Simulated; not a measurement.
**GdTiGe: density-of-states calculation (part 2 of 2)**

Continued. System: GdTiGe (I4/mmm, 6 atoms in the cell). Method: DFT HSE06 form with screening 0.3 1/A, scalar-relativistic, plane waves, PAW, spin-polarised; cutoff 420 eV, 6×6×6 k-mesh, Gaussian smearing of 0.05 eV, collinear spins. The structure derives from an entry of the Crystallography Open Database.

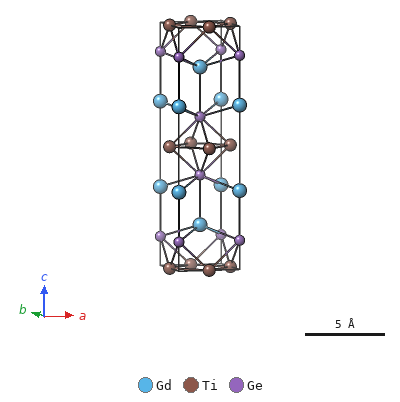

Fig. 1: The structure (ball-and-stick view of the cell 2 times as large as that of the calculation, set on its symmetry axes, seen at an oblique angle). An atom can appear more than once, as a periodic image.

### Output, continued
```
--- Per-component energies (eV) ---
  E_band       = -690.619984
  E_kinetic    = 1574.831143
  E_local      = -9935.096778  (includes V_loc(G=0)·N_el)
  E_nonlocal   = 1421.291761
  E_hartree    = 4247.267191
  E_xc         = -665.419074
  E_vxc        = -714.092457  (∫ρ·V_xc dr)
  E_exx        = -289.709217  (= α·E_x^exact, valence–valence)
  E_paw        = -18896.894896  (= ΣΔE_a)
  E_vpaw       = -952.669811  (= ΣTr[D̂ρ^β])
  E_aug_tail   = 0.000800  (compensation charges beyond the density's cutoff)
  E_ewald      = -9720.414631
  E_core_change = -0.246195  (= ΣΔE_core)
  E_smearing   = -0.003360  (= −TS)
  E_closure    = -0.000001  (closes the sum)
  Σ components = -32264.393258   (vs F -32264.393258, Δ=-3.64e-12)
--- Forces (eV/Å), atoms counted from 1 ---
  atom   1  Gd     0.00000000     0.00000000     0.08374213
  atom   2  Gd     0.00000000    -0.00000000    -0.08374213
  atom   3  Ti     0.00000000     0.00000000     0.00000000
  atom   4  Ti     0.00000000    -0.00000000     0.00000000
  atom   5  Ge     0.00000000     0.00000000    -0.01291390
  atom   6  Ge     0.00000000    -0.00000000     0.01291390
  max |Σ_I F_I| component: 3.47e-18 eV/Å
--- Stress (GPa, compression-positive) ---
        1.385987       0.000000       0.000000
        0.000000       1.385987       0.000000
        0.000000      -0.000000       0.498569
  P = ⅓ Tr σ = 1.0902 GPa (10.902 kbar)
--- Band table (eV; the first three rows and the last of 60) ---
  k-point 0 ↑: bands = ["-48.8337", "-48.7227", "-34.7881", "-34.7483", "-23.7005", "-23.7005", "-23.5595", "-23.4295", "-23.2787", "-23.2787", "-13.4833", "-13.4785", "-13.4780", "-13.4770", "-13.4770", "-13.4735", "-13.4722", "-13.4722", "-13.4706", "-13.4674", "-11.1193", "-11.0068", "-11.0068", "-10.8958", "-10.8500", "-10.8500", "2.4524", "3.9956", "5.6863", "5.7045", "5.7045", "5.7078", "5.7175", "5.7175", "5.7272", "5.7343", "5.7370", "5.7547", "5.7547", "5.7580", "5.7580", "5.7681", "7.7167", "10.2662", "10.6749", "11.0366", "11.0366", "11.1906", "11.8778", "12.2596", "12.5847", "12.6132", "12.6132", "14.4611", "14.4611", "15.7278", "15.7278", "15.7411", "15.9798", "15.9871", "16.1428", "16.7521", "16.9835", "17.3376", "17.3376", "17.4812", "17.5825", "19.0507", "19.0507", "20.1076", "20.1076", "20.4921"]
  k-point 1 ↑: bands = ["-48.8195", "-48.7362", "-34.7801", "-34.7502", "-23.7192", "-23.5886", "-23.5424", "-23.4450", "-23.4046", "-23.2693", "-13.4847", "-13.4847", "-13.4806", "-13.4780", "-13.4737", "-13.4736", "-13.4720", "-13.4712", "-13.4684", "-13.4672", "-11.1237", "-11.0559", "-11.0532", "-10.8972", "-10.8743", "-10.8501", "2.9758", "4.2534", "5.6955", "5.7039", "5.7081", "5.7125", "5.7175", "5.7226", "5.7246", "5.7341", "5.7364", "5.7511", "5.7550", "5.7576", "5.7577", "5.7735", "8.3016", "10.0209", "10.5291", "10.7669", "10.8640", "11.0185", "11.1755", "11.9323", "12.2174", "12.2694", "13.0819", "13.6200", "14.8574", "15.4305", "15.6456", "15.6923", "15.8071", "16.1332", "16.2890", "16.6364", "16.6912", "17.0786", "17.2923", "17.8618", "17.9558", "19.2169", "19.4521", "20.0767", "21.3487", "21.9444"]
  k-point 2 ↑: bands = ["-48.7908", "-48.7630", "-34.7641", "-34.7540", "-23.7582", "-23.6487", "-23.5082", "-23.4758", "-23.3596", "-23.2502", "-13.4884", "-13.4879", "-13.4779", "-13.4773", "-13.4771", "-13.4734", "-13.4717", "-13.4662", "-13.4658", "-13.4655", "-11.1564", "-11.1460", "-11.0553", "-10.9584", "-10.9244", "-10.8557", "3.9344", "4.4400", "5.7139", "5.7156", "5.7156", "5.7226", "5.7297", "5.7311", "5.7333", "5.7334", "5.7432", "5.7490", "5.7499", "5.7544", "5.7555", "5.7973", "9.1807", "9.4194", "9.6451", "9.9176", "10.8673", "11.1061", "11.7009", "11.9316", "11.9383", "12.2651", "12.3312", "12.3966", "15.1541", "15.2199", "15.3469", "15.4942", "16.1090", "16.1455", "16.1574", "17.2914", "17.6883", "17.8785", "18.3376", "18.4605", "18.5213", "19.3209", "19.9150", "20.2132", "20.2949", "20.5815"]
  k-point 29 ↓: bands = ["-47.7741", "-47.6766", "-31.2677", "-31.2221", "-22.4845", "-22.4845", "-22.4366", "-22.3263", "-22.0980", "-22.0980", "-13.4913", "-13.4912", "-13.4910", "-13.4883", "-13.4883", "-13.4879", "-13.4870", "-13.4856", "-13.4856", "-13.4833", "-8.3473", "-8.3140", "-8.3140", "-8.1489", "-8.1368", "-8.1368", "2.9786", "3.5600", "8.8130", "10.8909", "11.4806", "11.4806", "11.4969", "12.8895", "13.1766", "13.1766", "13.8334", "14.1044", "14.7246", "16.1473", "16.1473", "16.1603", "16.2162", "16.2162", "16.5483", "16.5607", "16.5607", "16.8350", "17.1618", "17.3010", "17.3493", "17.3958", "17.4273", "17.4273", "17.5568", "17.5568", "17.5783", "17.6260", "17.7159", "17.9136", "17.9136", "18.2206", "18.2206", "18.4808", "18.9365", "18.9856", "19.7364", "21.0215", "21.0466", "21.2925", "21.2925", "21.9599"]
--- Löwdin populations: 6 sites ---
  site symbol       q [e]    m [muB]
     0     Gd     17.7363     7.8388
     1     Gd     17.7363     7.8388
     2     Ti     11.3588     1.2770
     3     Ti     11.3588     1.2770
     4     Ge     14.7222    -0.1884
     5     Ge     14.7222    -0.1884
  spilling = 0.004150 (of n_electrons = 88.000000)
--- Occupation matrices: 2 shells (Löwdin-built; ε = 2.00e-2, provisional) ---
  Gd0 f_4F: site group C4v (4mm)
  Gd0 f_4F up     Tr n = 6.9955  λ = 0.999 0.999 0.999 0.999 0.999 0.999 0.999  [7× z3 0.14 E(0.57)]
  Gd0 f_4F dn     Tr n = 0.0229  λ = 0.001 0.002 0.002 0.004 0.004 0.004 0.005  [7× z3 0.14 E(0.57)]
  Gd1 f_4F: site group C4v (4mm)
  Gd1 f_4F up     Tr n = 6.9955  λ = 0.999 0.999 0.999 0.999 0.999 0.999 0.999  [7× z3 0.14 E(0.57)]
  Gd1 f_4F dn     Tr n = 0.0229  λ = 0.001 0.002 0.002 0.004 0.004 0.004 0.005  [7× z3 0.14 E(0.57)]
  Tr n, λ and their labels are of the run-group-symmetrised matrices; stabiliser: 16 of 32 elements of G0×{1,Θ} (closed), max defect 2.8e-15 at τ = 4.2e-3
```

### File populations.tsv
```
# site	symbol	l	j	q_up	q_dn
# orbitals = lowdin
# n_electrons = 88.000000
# spilling = 0.004150
# projection_atom_Gd: [Kr 4d10] 4f7 5s2 5p6 5d1 6s2
0	Gd	0_5S	-	0.981747	0.984418
0	Gd	0_6S	-	0.281751	0.209871
0	Gd	1_5P	-	2.992202	2.979073
0	Gd	2_5D	-	1.536364	0.752536
0	Gd	3_4F	-	6.995497	0.022873
1	Gd	0_5S	-	0.981747	0.984418
1	Gd	0_6S	-	0.281751	0.209871
1	Gd	1_5P	-	2.992202	2.979073
1	Gd	2_5D	-	1.536364	0.752536
1	Gd	3_4F	-	6.995497	0.022873
2	Ti	0_3S	-	0.954556	0.953900
2	Ti	0_4S	-	0.356008	0.329861
2	Ti	1_3P	-	2.995898	2.993686
2	Ti	2_3D	-	2.011437	0.763484
3	Ti	0_3S	-	0.954556	0.953900
3	Ti	0_4S	-	0.356008	0.329861
3	Ti	1_3P	-	2.995898	2.993686
3	Ti	2_3D	-	2.011437	0.763484
4	Ge	0_4S	-	0.666002	0.689436
4	Ge	1_4P	-	1.602381	1.767962
4	Ge	2_3D	-	4.998557	4.997907
5	Ge	0_4S	-	0.666002	0.689436
5	Ge	1_4P	-	1.602381	1.767962
5	Ge	2_3D	-	4.998557	4.997907
```

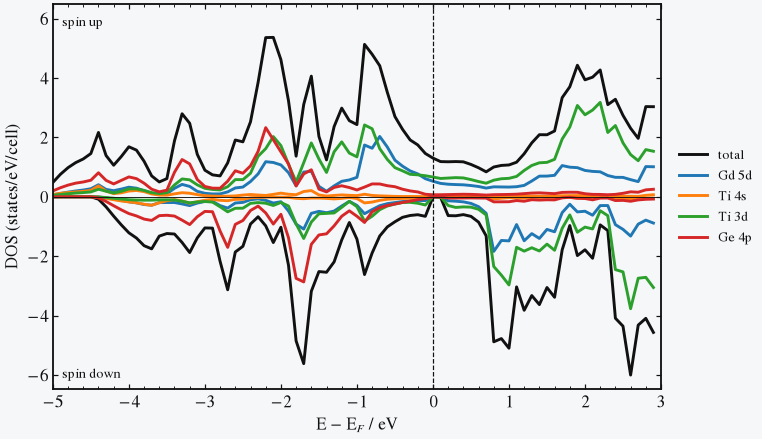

Fig. 2: Density of states (projected on Löwdin-orthogonalised atomic shells), with energies from the Fermi level. There are states at the Fermi level: a metal at this level of theory.

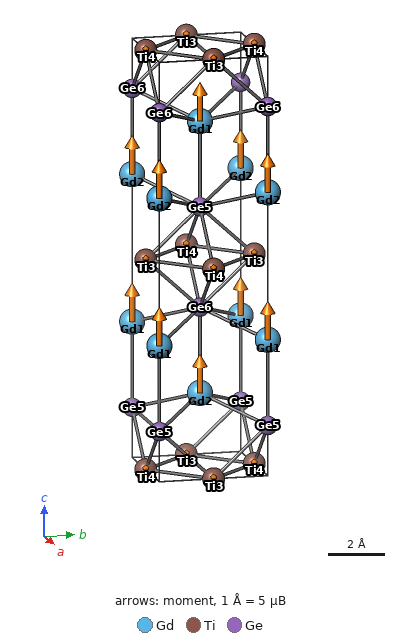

Fig. 3: Magnetic moments of the sites as orange arrows (ball-and-stick view of the cell 2 times as large as that of the calculation, set on its symmetry axes, seen slightly off an axis; atoms are numbered from 1 in the order of the input); small moments hardly show. The run is collinear, so the axis drawn is arbitrary. Site moments: Gd1, Gd2 (7.29 μB); Ti3, Ti4 (0.97 μB); Ge5, Ge6 (−0.11 μB). They are counted near the atoms and needn't add up to the moment of the cell.

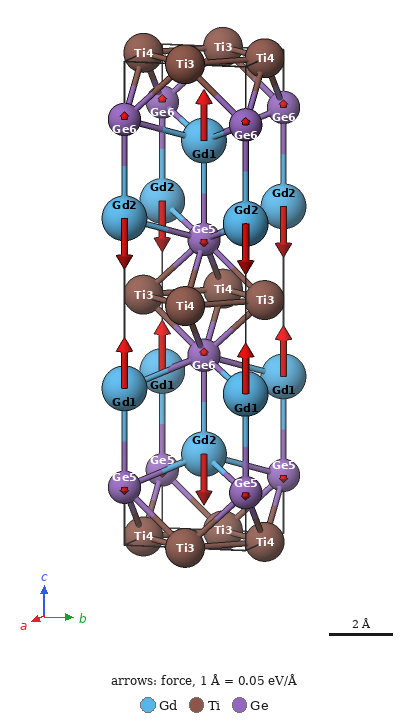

Fig. 4: Forces on the atoms as red arrows (ball-and-stick view of the cell 2 times as large as that of the calculation, set on its symmetry axes, seen slightly off an axis; atoms are numbered from 1 in the order of the input). The largest act on Gd1, Gd2 (0.08 eV/Å). The geometry is not a stationary point of this energy.

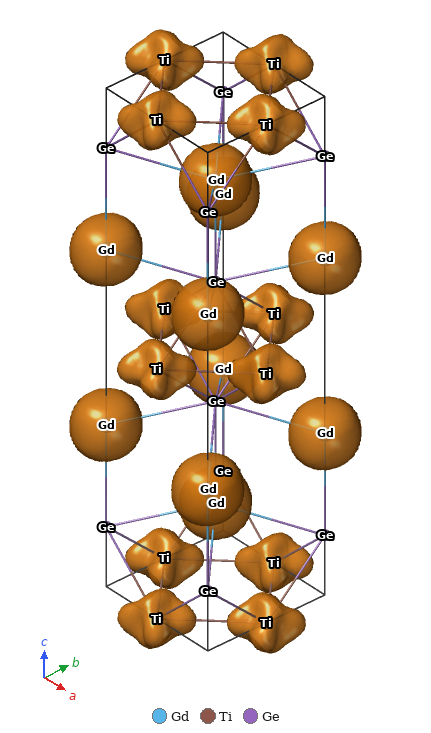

Fig. 5: Isosurface of the magnetisation density (up minus down) at +0.15 e/Å³ (orange), seen at an oblique angle. Sticks mark near contacts. The outline is the cell set on symmetry axes. The cell of the calculation (6 atoms) carries 18.0 μB net. The plotted fields are those of the smooth pseudo-waves, so they aren't physical inside the PAW spheres.

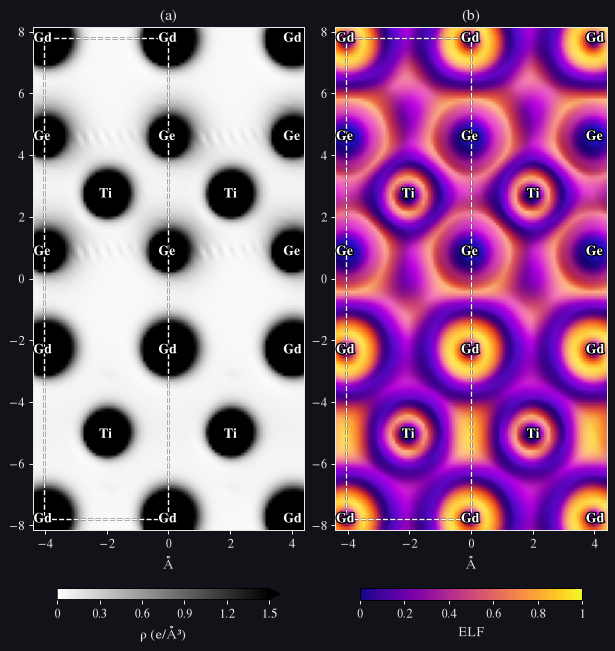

Fig. 6: (a) valence charge density (pseudo); (b) ELF on the (100) plane of the conventional cell. The section cuts through Gd, Ti and Ge sites. Ti–Ge (2.75 Å): ρ is about 0.27 e/Å³ halfway; the ELF is about 0.45 at the midpoint (no shared electron pair). Gd–Ge (3.19 Å): ρ is about 0.17 e/Å³ halfway; the ELF peaks at about 0.65 in the valence shell of Ge, 1.3 Å from its nucleus, and drops to about 0.10 between the two atoms (no shared electron pair). Away from the nuclei the density in this plane falls to 0.07 e/Å³ at its lowest.  The strong features right at Gd and Ti lie inside the PAW spheres (semicore, d or f shells) and say nothing about bonding.

This output came from the following input.

### The input
```yaml
crystal:
  lattice:
    - [-2.0242696119, 2.0242696119, 7.7899622891]
    - [2.0242696119, -2.0242696119, 7.7899622891]
    - [2.0242696119, 2.0242696119, -7.7899622891]
  atoms:
    - { symbol: Gd, position: [0.324173282, 0.324173282, 0.0], spin: 8.02 }
    - { symbol: Gd, position: [0.675826718, 0.675826718, 0.0], spin: 8.02 }
    - { symbol: Ti, position: [0.5, 0.0, 0.5] }
    - { symbol: Ti, position: [0.0, 0.5, 0.5] }
    - { symbol: Ge, position: [0.1197438794, 0.1197438794, 0.0] }
    - { symbol: Ge, position: [0.8802561206, 0.8802561206, 0.0] }
basis:
  ecutwfc: 420
  ecutrho_ratio: 4
kpoints:
  mp_grid: { grid: [6, 6, 6] }
hamiltonian:
  xc: { preset: hse06, exx: { coeff: 0.25, omega: 0.3 } }
scf:
  occupations: { method: gaussian, width: 0.05 }
  n_extra_bands: 28
output:
  forces: true
  stress: true
  eigenvalues: true
  populations: true
  hubbard: { sites: [{ species: Gd, l: f }] }
  dos: { projected: true, de: 0.02 }
  write_density: true
  write_potential: true
  elf: true
  volumetric_format: npy
magnetization:
  spin_polarized: true
checkpoint:
  read: start.run
  write: ck
  compress: false
  write_wavefunctions: false
  write_every: 100000
```

Run as:
```bash
dft run input.yaml --threads 8 --pin off --max-ram 12288MiB --backend cpu --events-out ev --progress --plain --runs-dir out
```

### Summary

| quantity | value |
| --- | --- |
| outcome | converged |
| space group (tolerance 0.01 Å) | I4/mmm (139) |
| electrons treated | 88 |
| free energy | −32264.3933 eV |
| Fermi energy | 13.134 eV |
| gap on the k-point mesh | none (metallic) |
| net moment of the cell | 18.00 μB |
| integrated absolute moment | 18.49 μB |
| pressure | 1.09 GPa |
| largest force (length of the vector) | 0.084 eV/Å |
| hardware | 8 threads of Arm Neoverse V1, 24 GiB of memory available, shared host |
| wall time | 4.5 min (CPU time 33 min) |
| peak memory | 8.2 GiB |

### Notes

Warnings of the run: no lower state was ruled out; the exchange loop's threshold is looser than advised for the stress; the SCF threshold is looser than advised for the printed stress.
